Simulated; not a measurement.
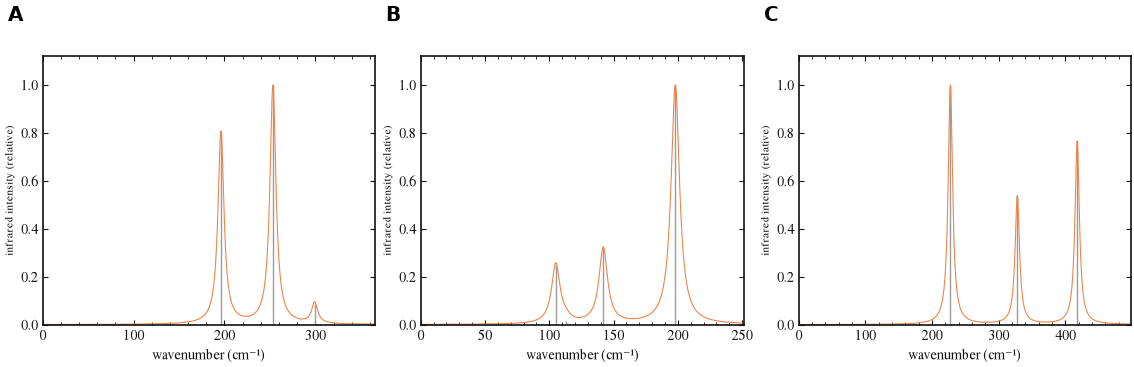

Each panel shows the infrared spectrum of the zone-centre phonons for one of these solids: KCuSe, P6_3/mmc (No. 194), 23.5 Å³/atom; La₂O₃, P6/mmm (No. 191), 22.4 Å³/atom; TiO₂, I4_1/amd (No. 141), 11.3 Å³/atom.

Method: perturbation theory at the zone centre of a relaxed insulator, optical modes (intensities summed over a level), dielectric tensors and Born charges, a negative frequency is imaginary, spin-unpolarised plane waves. Level: PBEsol.

Q: Which panel belongs to which solid?

A: A is La₂O₃ (strongest line at 253.3, highest clear line at 299.3 cm⁻¹); B is KCuSe (strongest line at 198.1, highest clear line at 198.1 cm⁻¹); C is TiO₂ (strongest line at 227.6, highest clear line at 417.9 cm⁻¹).

For KCuSe, limits of the calculation: field response not settled on the k mesh.

For La₂O₃, limits of the calculation: structure snapped to symmetry.

For TiO₂, limits of the calculation: empty bands loosely converged; reference bands not vouched for.

Run times: of two of the runs behind this (PBEsol phonon), the shorter took 6.1 min of wall time and the longer 7.8 min, on 1 to 2 threads of AMD EPYC 7R13 (Zen 3). The hosts were shared, so the times are rough. The program was a development build.
